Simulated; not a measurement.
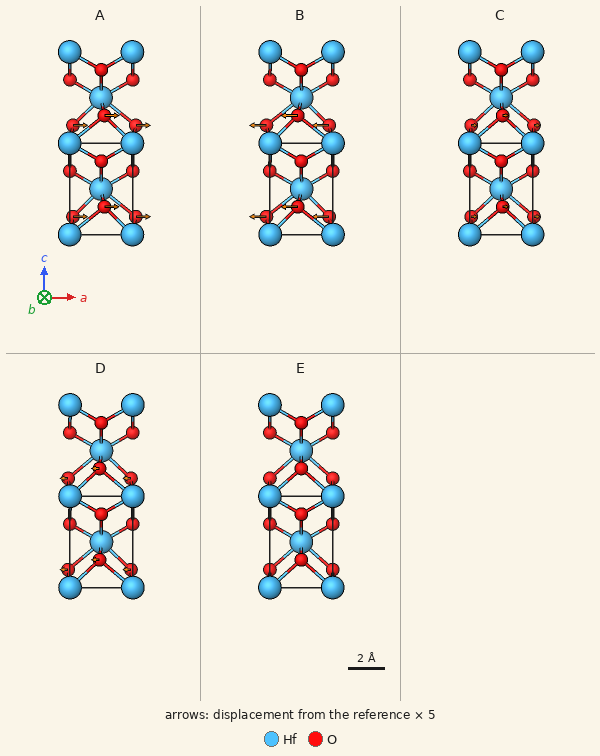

Crystalline HfO2 (P4_2/nmc): a normal mode at the zone centre (one arbitrary combination within a set of 2 degenerate modes) is frozen in with the cell fixed, the amplitude being the largest displacement of an atom. The picture is a ball-and-stick view of the cell of the calculation, repeated 1 × 2 × 2 with one cell outlined, seen along the b axis. Orange arrows: displacements from the reference.

All numbers below come from an electronic-structure code, DFT r2SCAN, scalar-relativistic, plane waves, PAW. (plane-wave cutoff 500 eV; k-point mesh 6 × 6 × 6; occupations gaussian; smearing width 0.05 eV; no spin polarisation). Energies (free energies at the smearing named) are counted from the relaxed crystal.

### Rank the frames from lowest to highest energy.

Lowest first: E (the amplitude 0.00 Å, 0.0 meV/cell), C (the amplitude 0.075 Å, 1.4 meV/cell), D (the amplitude −0.10 Å, 2.8 meV/cell), A (the amplitude 0.175 Å, 11.7 meV/cell), B (the amplitude −0.20 Å, 17.2 meV/cell). Over the whole scan: the harmonic wavenumber of the mode is 60 cm⁻¹, a stable vibration. Of the computed points the lowest is at the amplitude 0.00 Å, 0.0 meV/cell. The well is symmetric.

Wall time of the runs, where recorded: r2SCAN single point (9 runs, 6 atoms), 12 to 33 s each; r2SCAN phonon run, 2.8 min. They ran on 2 threads of Intel Xeon Platinum 8259CL (Skylake/Cascade Lake) or Intel Xeon Platinum 8375C (Ice Lake). This isn't a like-for-like benchmark. The hosts were shared, and the program was a development build.
